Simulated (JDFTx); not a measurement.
# Zn (P6_3/mmc) in JDFTx: reference runs

How does Zn come out in PBEsol? The cell is run as given and disturbed.

Everything below comes from runs of JDFTx 1.7.0 (patched build). Logs are shortened: lines on timing, memory, paths and dates and some standing lists are left out, and cuts for length are marked. The log counts tension as positive stress, the text compression.

## Step 1: The structure

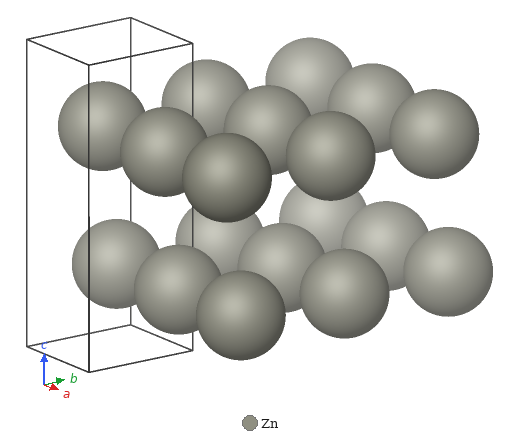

The structure, seen slightly off an axis (zinc grey).

## Step 2: Single point, PBEsol

The input, Zn.in:

```
lattice \
    5.0455687528    -2.5227843764     0.0000000000 \
    0.0000000000     4.3695907164     0.0000000000 \
    0.0000000000     0.0000000000     9.3843799349
coords-type Lattice
ion Zn     0.6666666667     0.3333333333     0.7500000000 1
ion Zn     0.3333333333     0.6666666667     0.2500000000 1

ion-species pseudo/Zn.upf
elec-cutoff 42 336
elec-ex-corr gga-PBEsol
kpoint-folding 11 11 6
elec-smearing Fermi 0.0018374661
elec-n-bands 27
electronic-SCF nIterations 100 energyDiffThreshold 1e-09
electronic-minimize nIterations 30 energyDiffThreshold 1e-7
converge-empty-states yes
forces-output-coords Cartesian

dump-name run.$VAR
dump End Ecomponents EigStats BandEigs Kpoints Forces Stress ElecDensity Dtot KEdensity
```

Potentials or basis: PseudoDojo-SR-PBEsol-0.4.1-standard with smoothed tails.

Launch:

```console
> jdftx -c 1 -i Zn.in -o Zn.out
```

What it wrote:

```text
*************** JDFTx 1.7.0 (patched build) ***************

Input parsed successfully to the following command list (including defaults):
[... the input with its defaults ...]

---------- Setting up symmetries ----------

Found 24 point-group symmetries of the bravais lattice
Found 24 space-group symmetries with basis
Applied RMS atom displacement 2.91306e-10 bohrs to make symmetries exact.

---------- Initializing the Grid ----------
R =
[      5.04557     -2.52278            0  ]
[            0      4.36959            0  ]
[            0            0      9.38438  ]
unit cell volume = 206.898
G =
[    1.24529   0.718967         -0  ]
[          0    1.43793          0  ]
[          0         -0   0.669537  ]
Minimum fftbox size, Smin = [  44  44  80  ]
Chosen fftbox size, S = [  48  48  80  ]

---------- Initializing tighter grid for wavefunction operations ----------
R =
[      5.04557     -2.52278            0  ]
[            0      4.36959            0  ]
[            0            0      9.38438  ]
unit cell volume = 206.898
G =
[    1.24529   0.718967         -0  ]
[          0    1.43793          0  ]
[          0         -0   0.669537  ]
Minimum fftbox size, Smin = [  32  32  56  ]
Chosen fftbox size, S = [  32  32  56  ]

---------- Exchange Correlation functional ----------
Initalized PBEsol GGA exchange.
Initalized PBEsol GGA correlation.

---------- Setting up pseudopotentials ----------
Width of ionic core gaussian charges (only for fluid interactions / plotting) set to 0

Reading pseudopotential file 'pseudo/Zn.upf':
  'Zn' pseudopotential, 'PBESOL' functional
  Generated using ONCVPSP code by D. R. Hamann
  20 valence electrons, 4 orbitals, 6 projectors, 1001 radial grid points, with lMax = 2
    3S    l: 0   occupation:  2.0   eigenvalue: -4.737836
    3P    l: 1   occupation:  6.0   eigenvalue: -3.059602
    3D    l: 2   occupation: 10.0   eigenvalue: -0.373698
    4S    l: 0   occupation:  2.0   eigenvalue: -0.220431
  Core radius for overlap checks: 1.79 bohrs.

Initialized 1 species with 2 total atoms.

Folded 1 k-points by 11x11x6 to 726 k-points.

---------- Setting up k-points, bands, fillings ----------
Reduced to 64 k-points under symmetry.
Computing the number of bands and number of electrons
Calculating initial fillings.
nElectrons:  40.000000   nBands: 27   nStates: 64

----- Setting up reduced wavefunction bases (one per k-point) -----
average nbasis = 2689.632 , ideal nbasis = 2689.827

---------- Setting up ewald sum ----------
Optimum gaussian width for ewald sums = 2.102119 bohr.
Real space sum over 1521 unit cells with max indices [  6  6  4  ]
Reciprocal space sum over 2057 terms with max indices [  5  5  8  ]

---------- Allocating electronic variables ----------
Initializing wave functions:  linear combination of atomic orbitals
Note: number of bands (27) exceeds available atomic orbitals (20)
Zn pseudo-atom occupations:   s ( 2 2 )  p ( 6 )  d ( 10 )
	FillingsUpdate:  mu: +0.557551648  nElectrons: 40.000000
LCAOMinimize: Iter:   0  F: -412.8974585775798687  |grad|_K:  5.988e-04  alpha:  1.000e+00
	FillingsUpdate:  mu: +0.561940547  nElectrons: 40.000000
LCAOMinimize: Iter:   1  F: -412.9022516964374176  |grad|_K:  8.635e-06  alpha:  6.206e-01  linmin:  1.201e-01  cgtest: -7.877e-01
	FillingsUpdate:  mu: +0.561938568  nElectrons: 40.000000
LCAOMinimize: Iter:   2  F: -412.9022524831260625  |grad|_K:  6.145e-06  alpha:  1.025e+00  linmin:  3.644e-05  cgtest:  7.353e-01
LCAOMinimize: Encountered beta<0, resetting CG.
	FillingsUpdate:  mu: +0.561890572  nElectrons: 40.000000
LCAOMinimize: Iter:   3  F: -412.9022530425039008  |grad|_K:  1.442e-07  alpha:  6.344e-01  linmin: -1.475e-03  cgtest:  7.077e-03
LCAOMinimize: Converged (|Delta F|<1.000000e-06 for 2 iters).

-------- Electronic minimization -----------
Will mix electronic density at each iteration.
	FillingsUpdate:  mu: +0.561890572  nElectrons: 40.000000
	FillingsUpdate:  mu: +0.532420244  nElectrons: 40.000000
SCF: Cycle:  0   F: -412.971020994325386   dF: -6.877e-02   |Residual|: 2.987e-02   |deigs|: 4.669e-02
	FillingsUpdate:  mu: +0.532772450  nElectrons: 40.000000
SCF: Cycle:  1   F: -412.971534935950672   dF: -5.139e-04   |Residual|: 1.330e-02   |deigs|: 4.644e-03
	FillingsUpdate:  mu: +0.533039199  nElectrons: 40.000000
SCF: Cycle:  2   F: -412.971565814423002   dF: -3.088e-05   |Residual|: 3.813e-03   |deigs|: 1.658e-03
	FillingsUpdate:  mu: +0.532859730  nElectrons: 40.000000
SCF: Cycle:  3   F: -412.971567883719672   dF: -2.069e-06   |Residual|: 2.850e-03   |deigs|: 1.321e-03
	FillingsUpdate:  mu: +0.532990305  nElectrons: 40.000000
SCF: Cycle:  4   F: -412.971571793119210   dF: -3.909e-06   |Residual|: 6.261e-04   |deigs|: 8.074e-04
	FillingsUpdate:  mu: +0.532978384  nElectrons: 40.000000
SCF: Cycle:  5   F: -412.971571990051984   dF: -1.969e-07   |Residual|: 1.866e-04   |deigs|: 1.410e-04
	FillingsUpdate:  mu: +0.532973704  nElectrons: 40.000000
SCF: Cycle:  6   F: -412.971572009635338   dF: -1.958e-08   |Residual|: 2.456e-05   |deigs|: 7.164e-05
	FillingsUpdate:  mu: +0.532973590  nElectrons: 40.000000
SCF: Cycle:  7   F: -412.971572011952787   dF: -2.317e-09   |Residual|: 3.341e-05   |deigs|: 5.659e-05
	FillingsUpdate:  mu: +0.532974812  nElectrons: 40.000000
SCF: Cycle:  8   F: -412.971572013241484   dF: -1.289e-09   |Residual|: 2.914e-06   |deigs|: 5.936e-05
	FillingsUpdate:  mu: +0.532974834  nElectrons: 40.000000
SCF: Cycle:  9   F: -412.971572013467323   dF: -2.258e-10   |Residual|: 2.486e-06   |deigs|: 5.788e-05
	FillingsUpdate:  mu: +0.532974641  nElectrons: 40.000000
SCF: Cycle: 10   F: -412.971572013528942   dF: -6.162e-11   |Residual|: 6.767e-07   |deigs|: 6.033e-05
SCF: Converged (|Delta E|<1.000000e-09 for 2 iters).

Setting wave functions to eigenvectors of Hamiltonian
Converging empty states (this may take a while): |deigs|: 9.868e-04

# Stress tensor in Cartesian coordinates [Eh/a0^3]:
[  0.000197604            0            0  ]
[            0  0.000197604            0  ]
[            0            0  0.000194514  ]

# Ionic positions in lattice coordinates:
ion Zn   0.666666666666667   0.333333333333333   0.750000000000000 1
ion Zn   0.333333333333333   0.666666666666667   0.250000000000000 1

# Forces in Cartesian coordinates:
force Zn  -0.000000000000000  -0.000000000000000   0.000000000000000 1
force Zn  -0.000000000000000  -0.000000000000000   0.000000000000000 1

# Energy components:
   Eewald =     -245.4341886282418557
       EH =      139.6022042522164384
     Eloc =     -355.9897965342822772
      Enl =      -95.8002692498394310
      Exc =      -44.4588270241958341
 Exc_core =        4.8597073723012034
       KE =      184.2497697458179857
-------------------------------------
     Etot =     -412.9714000662237368
       TS =        0.0001719473051831
-------------------------------------
        F =     -412.9715720135289416

IonicMinimize: Iter:   0  F: -412.971572013528942  |grad|_K:       -nan
IonicMinimize: None of the convergence criteria satisfied after 0 iterations.

#--- Lowdin population analysis ---
# oxidation-state Zn +0.560 +0.560

Dumping 'run.eigStats' ...
	eMin: -4.099847 at state 0 ( [ +0.000000 +0.000000 +0.000000 ] spin 0 )
	HOMO: +0.532933 at state 62 ( [ +0.272727 +0.363636 +0.333333 ] spin 0 )
	mu  : +0.532975
	LUMO: +0.534749 at state 9 ( [ +0.000000 +0.181818 +0.166667 ] spin 0 )
	eMax: +1.263721 at state 27 ( [ +0.090909 +0.090909 +0.500000 ] spin 0 )
	HOMO-LUMO gap: +0.001817
	Optical gap  : +0.038692 at state 44 ( [ +0.181818 +0.181818 +0.000000 ] spin 0 )
Done!
```

It took 52 s on 1 thread of AMD EPYC 9R45 (Zen 5), shared host; peak memory 0.23 GiB.

Results:

| Item | Value |
| --- | --- |
| Free energy | -11237.5290 eV |
| Pressure | -5.8 GPa |
| Band gap on the k mesh | none (metal or under the smearing width) |

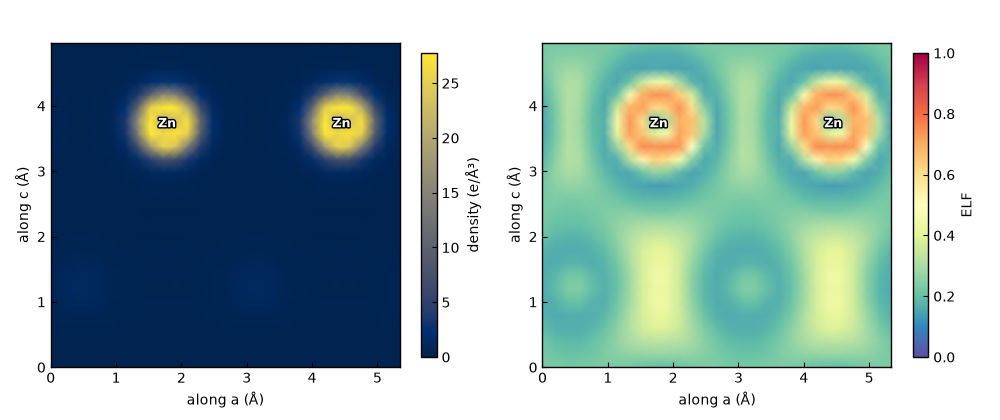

Density (left) and ELF (right) in the ac plane at y = 0.333 (fractional), which holds Zn. Only atoms in the plane are labelled. Both are smooth PAW fields of the valence electrons: close to the nuclei they are not physical.

## Step 3: Single point, PBEsol (atoms moved at random, drawn with an rms of 0.05 Å)

Zn.in: that of step 2 with these lines changed.

```diff
@@ -5,4 +5,4 @@
 coords-type Lattice
-ion Zn     0.6666666667     0.3333333333     0.7500000000 1
-ion Zn     0.3333333333     0.6666666667     0.2500000000 1
+ion Zn     0.6654170000     0.3197430000     0.7489310000 1
+ion Zn     0.3225700000     0.6801310000     0.2510750000 1
```

Potentials or basis: PseudoDojo-SR-PBEsol-0.4.1-standard with smoothed tails.

Launch:

```console
> jdftx -c 1 -i Zn.in -o Zn.out
```

It took 5.1 min on 1 thread of AMD EPYC 9R45 (Zen 5), shared host; peak memory 1.1 GiB.

It converged, with:

```yaml
Free_energy: -11237.5270 eV
Pressure: -5.7 GPa
Largest_force: 0.045 eV/Å
Band_gap_on_the_k_mesh: none (metal or under the smearing width)
```

Forces on the atoms (eV/Å):
```
Zn  -0.026  0.030  0.020
Zn   0.026 -0.030 -0.020
```

Stress tensor (GPa, compression positive):
```
-5.70 -0.08 -0.01
-0.08 -5.86  0.01
-0.01  0.01 -5.64
```

Levels at points of the mesh, in eV from the Fermi level:
```tsv
k point	band 17	band 18	band 19	band 20	band 21	band 22	band 23	band 24
(0.00, 0.00, 0.00)	-7.02	-6.86	-6.82	-3.49	-2.91	13.53	17.09	17.26
(0.00, 0.00, 0.50)	-6.93	-6.93	-6.93	-6.92	4.60	4.68	18.65	18.65
```

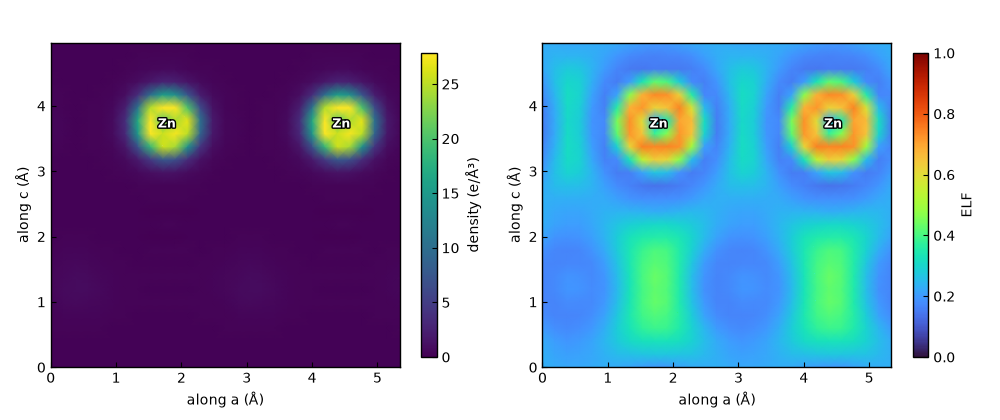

Density (left) and ELF (right) in the ac plane at y = 0.320 (fractional), which holds Zn. Only atoms in the plane are labelled. Both are smooth PAW fields of the valence electrons: close to the nuclei they are not physical.
